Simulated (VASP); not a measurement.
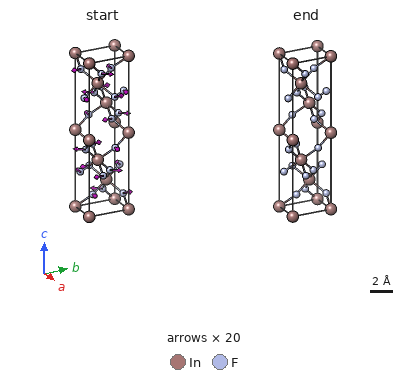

The structure of solid InF3 (set up in R-3c) before (left) and after (right) a relaxation, at one scale. The purple arrows give the displacements (the part carried along by the change of the cell is left out), magnified 20 times.

Style: ball-and-stick. Shown: the conventional cell (3 times the calculation's cell), slightly off an axis. Lengths and directions refer to the drawn axes.

The run lets cell and atoms move.

Computed with Kohn-Sham DFT of a periodic cell, LDA, VASP PAW LDA potentials, recommended (VASP).

The input:
```
PREC = Accurate
ENCUT = 600
EDIFF = 1E-6
ISMEAR = 0
SIGMA = 0.02
LREAL = F
LASPH = T
NELM = 100
ALGO = Fast
ISIF = 3
LWAVE = F
LCHARG = F
IBRION = 2
NSW = 40
EDIFFG = -0.005
KPAR = 4
```

Run as
```bash
cat potpaw_LDA.64/In_d/POTCAR potpaw_LDA.64/F/POTCAR > POTCAR
mpirun -np 4 vasp_std > vasp.out
```

What changed between the two?

The relaxation stopped without meeting its thresholds, so the last structure isn't shown to be converged. The energy falls by 7.5 meV per atom in 39 geometry steps. The largest force component goes from 0.16 to 0.0097 eV/Å. The pressure goes from −3.87 to −0.07 GPa. The largest moves relative to the cell, 0.065 Å, are those of F atoms. In stays in place. Cell: a = b 5.204 → 5.041 Å (−3.1 %), c 14.723 → 14.679 Å (−0.3 %). Volume −6.5 %. Some distances before and after: F–In 2.083 → 2.062 Å. Among the angles between lasting bonds that change: In–F–In 137.3° → 134.4°. The space group stays R-3c (No. 167).

Run time: the LDA cell relaxation behind this (8 atoms in its input) lasted 15 min of wall time on 4 MPI ranks of Intel Xeon Platinum 8488C (Sapphire Rapids). The host was shared with other jobs.
